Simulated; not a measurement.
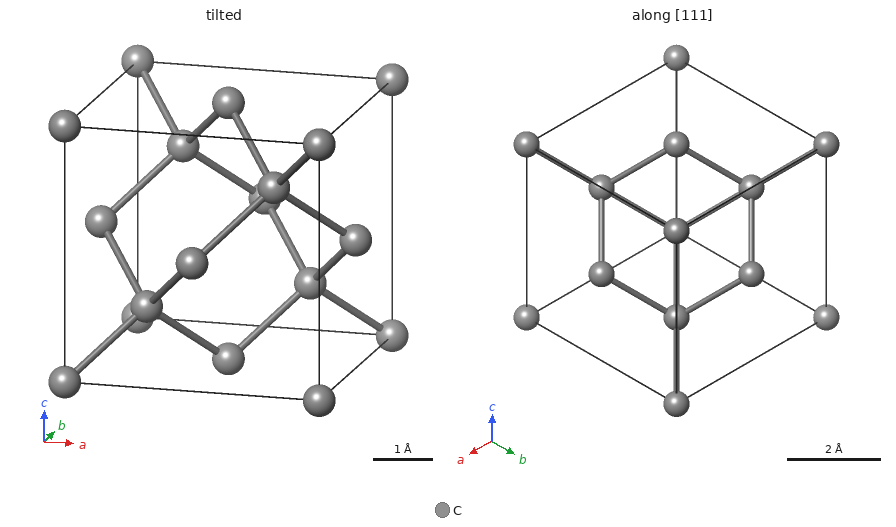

View slightly off an axis and along [111], drawn as a ball-and-stick model. The edges of the conventional unit cell are marked. Cell: a = 4.559 Å, b = 4.559 Å, c = 4.559 Å, α = 90.00°, β = 90.00°, γ = 90.00°.

The element is carbon. It belongs to space group Fd-3m (No. 227) and has a face-centred cubic lattice. This arrangement goes by the name diamond. The cell holds eight atoms. About every C there are four C in a tetrahedral arrangement at about 2.0 Å. The bonds build a three-dimensional framework.

The initial geometry was a measured structure from the Crystallography Open Database, with elements exchanged, so it need not be a known form of the compound. The cell was then strained or its atoms displaced on purpose. An electronic-structure calculation with the program was run on it.

At this level of theory the cell isn't at rest (stretched, at -72 GPa), so its distances can differ from those at equilibrium, the more so the softer the solid.

Timing: the PBEsol single point behind this (2 atoms in its input) took 3.3 s of wall time on one thread (processor not recorded). Command: `dft run input.yaml --threads 1 --pin off --max-ram 1331MiB --backend cpu --events-out ev --progress --plain --runs-dir out`. The program was a development build.
